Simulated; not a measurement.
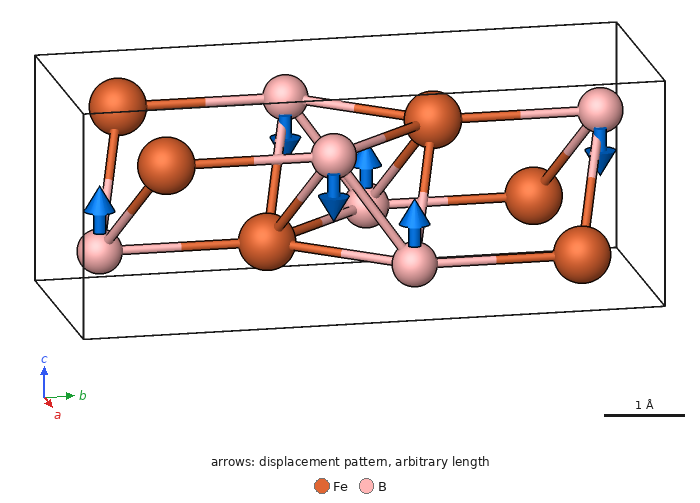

One vibrational mode of crystalline FeB at the zone centre. The blue arrows give the relative displacements of the atoms. The picture is a ball-and-stick view of the conventional cell (2 times the calculation's cell), seen slightly off an axis. Lengths and directions refer to the drawn axes.

Theory: DFT PBE, scalar-relativistic, plane waves, PAW. Set-up: plane-wave cutoff 420 eV; k-point mesh 16 × 16 × 16; occupations gaussian; smearing width 0.2 eV; collinear spin.

The frequencies depend somewhat on the k-mesh and the smearing.

Question: Give the symmetry, activity and frequency of this mode.

Answer: This is the B₃g mode at 749 cm⁻¹, the highest optical level, Raman-active by symmetry. The Fe atoms hardly move; all motion is along c; atoms of one kind move against one another, with no net shift of their sublattice; it stretches the shortest B–B bonds (1.81 Å); the kinetic energy is shared as B 99 %, Fe 1 %.

Time and hardware: the PBE phonon run behind this took 28 min on one thread of Intel Xeon Platinum 8488C (Sapphire Rapids), with a peak memory of 1.9 GiB. The host was shared, so the time is rough. The program was a development build.
